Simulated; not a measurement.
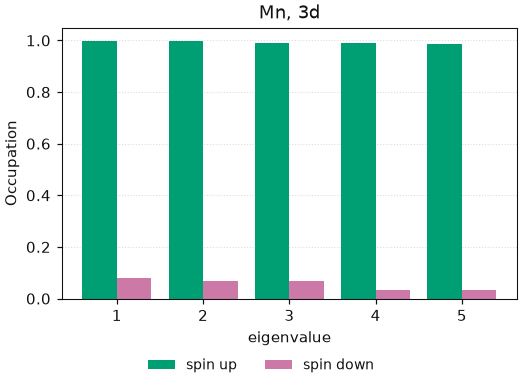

Eigenvalues of the local occupation matrix of the d shell (Löwdin-orthogonalised atomic projectors). System: MnO, space group P6_3mc, 8 atoms in the cell, MnO type. Level of theory: DFT PBE+U, scalar-relativistic, plane waves, PAW, Ueff = 4 eV on Mn d, spin-polarised, 6×6×6 k mesh, 420 eV cutoff, Gaussian smearing of 0.05 eV.

Counting eigenvalues over 0.6 as filled, Mn has 5 filled d states (d⁵), 5 up and 0 down, high spin; the eigenvalues sum to 5.2. The small eigenvalues come from mixing with neighbours' orbitals.

Start of the run: total moment held at first, then free. Such runs often end in metastable states, so this need not be the lowest one. The atoms aren't at rest in this cell (largest force 0.9 eV/Å), so the relaxed material can differ. The cell is at 11 GPa in this functional.

Timing: the run behind this (8 atoms in its input) took 29 s on 4 threads of Arm Neoverse V1, with a peak memory of 0.77 GiB. The host was shared with other jobs. The program was a development build.
